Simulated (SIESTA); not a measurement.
**ZrRu: 7 runs along one coordinate**

System: ZrRu (Pm-3m, 2 atoms in the cell).
Method: Kohn-Sham DFT of a periodic cell, PBE, PseudoDojo 0.4 standard, converted to PSML, no spin polarisation (SIESTA 5.4.2).

The 7 runs differ only in the geometry, by an even scaling of the cell at fixed fractional positions. The structure derives from an entry of the Crystallography Open Database.

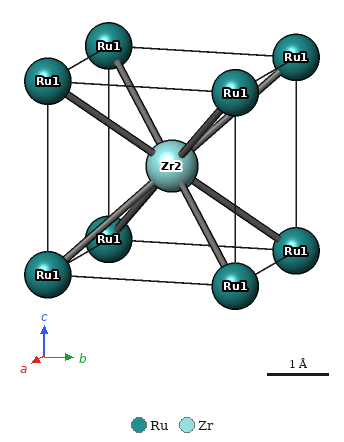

Figure 1. The structure of run 4 (ball-and-stick view of the cell of the calculation, seen slightly off an axis; atoms are numbered from 1 in the order of the input).

**Input file of run 4**
```
SystemName                      ZrRu
SystemLabel                     ZrRu
NumberOfSpecies                 2
NumberOfAtoms                   2
%block ChemicalSpeciesLabel
  1  44 Ru
  2  40 Zr
%endblock ChemicalSpeciesLabel

UseStructFile                   true

%block kgrid.MonkhorstPack
    8   0   0  0.0
    0   8   0  0.0
    0   0   8  0.0
%endblock kgrid.MonkhorstPack
XC.Functional                   GGA
XC.Authors                      PBE
PAO.BasisSize                   DZP
PAO.EnergyShift                 0.002 Ry
Mesh.Cutoff                     800 Ry
OccupationFunction              FD
ElectronicTemperature           0.05 eV
MaxSCFIterations                120
SCF.MustConverge                false
SCF.Mixer.Method                Pulay
SCF.Mixer.Weight                0.25
SCF.Mixer.History               8
SCF.DM.Tolerance                5.0e-05
SCF.H.Tolerance                 1.0e-03 eV
WriteForces                     true
Charge.Mulliken                 end
```

**File ZrRu.STRUCT_IN of run 4**
```
   3.2530000000     0.0000000000     0.0000000000
   0.0000000000     3.2530000000     0.0000000000
   0.0000000000     0.0000000000     3.2530000000
2
1  44    0.0000000000     0.0000000000     0.0000000000
2  40    0.5000000000     0.5000000000     0.5000000000
```

Command:
```bash
siesta < ZrRu.fdf > ZrRu.out 2>&1
```

Run 2 differs from it as follows:
```diff
-   3.2530000000     0.0000000000     0.0000000000
-   0.0000000000     3.2530000000     0.0000000000
-   0.0000000000     0.0000000000     3.2530000000
+   3.2090351511     0.0000000000     0.0000000000
+   0.0000000000     3.2090351511     0.0000000000
+   0.0000000000     0.0000000000     3.2090351511
```

**Results, with one run withheld**

```tsv
run	volume per atom (Å³)	free energy per atom, from the lowest run given (meV)	pressure (GPa)
1	16.179	68.53	17.54
2	16.523	?	?
3	16.867	15.24	7.68
4	17.212	3.38	3.46
5	17.556	0.00	−0.25
6	17.900	4.29	−3.68
7	18.244	15.56	−6.70
```

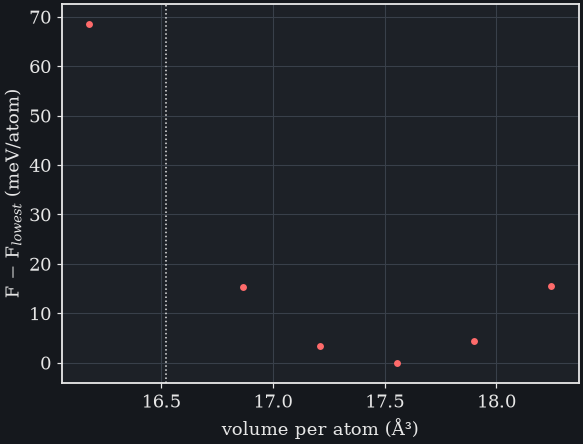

Figure 2. Free energy per atom of the runs given; the dotted line marks run 2.

What should run 2 give?

A cubic polynomial in V^(−2/3) (the Birch–Murnaghan form), fitted to the 6 runs given, misses them by at most 0.03 meV per atom. With x = V^(−2/3) − 0.14948 Å⁻², it reads F = 1.6653 + 2643.4 x + 1.0324e+06 x² + 1.1565e+06 x³ (meV per atom). At run 2 it gives 36.63 meV per atom, and the run itself gives 36.58. The slope of the fit gives a pressure −dF/dV of 12.32 GPa there, and the run prints 12.34 GPa. The fit has its minimum at 17.528 Å³ per atom, where V d²F/dV² gives 183 GPa: the bulk modulus at this level, since symmetry fixes the shape and the positions.

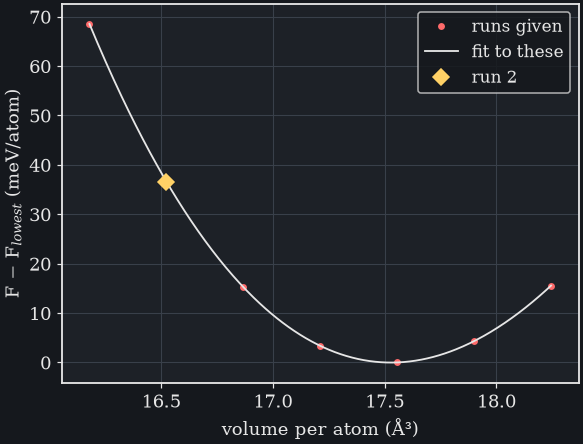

Figure 3. The fit and the withheld run.

**Some lines of the output (run 2)**
```
[...]
outcell: Cell volume (Ang**3)        :     33.0463
stepf: Fermi-Dirac step function
siesta: Etot    =     -4122.347280
siesta: FreeEng =     -4122.354332
        iscf     Eharris(eV)        E_KS(eV)     FreeEng(eV)     dDmax    Ef(eV) dHmax(eV)
siesta: E_KS(eV) =            -4128.7053
siesta: E_KS - E_eggbox =     -4128.7053
siesta: Etot    =     -4128.705341
siesta: FreeEng =     -4128.712335
siesta:         Fermi =      -6.602257
siesta: Cell volume =         33.046344 Ang**3
    Orbital volume contribution        =           3.660771 eV
```

Notes: Points of doubt noted for this run: mulliken charges of long orbitals. With a small basis of atomic orbitals these values can differ much from converged plane-wave results.

Timing: 7 timed runs behind this (PBE single point; inputs of 2 atoms) took 2.1 to 2.5 min of wall time each (median 2.3 min), on one thread of Arm Neoverse V1. Launch command of the longest: `siesta ZrRu.fdf > ZrRu.out 2>&1`. The hosts were shared with other jobs, which can slow a run.
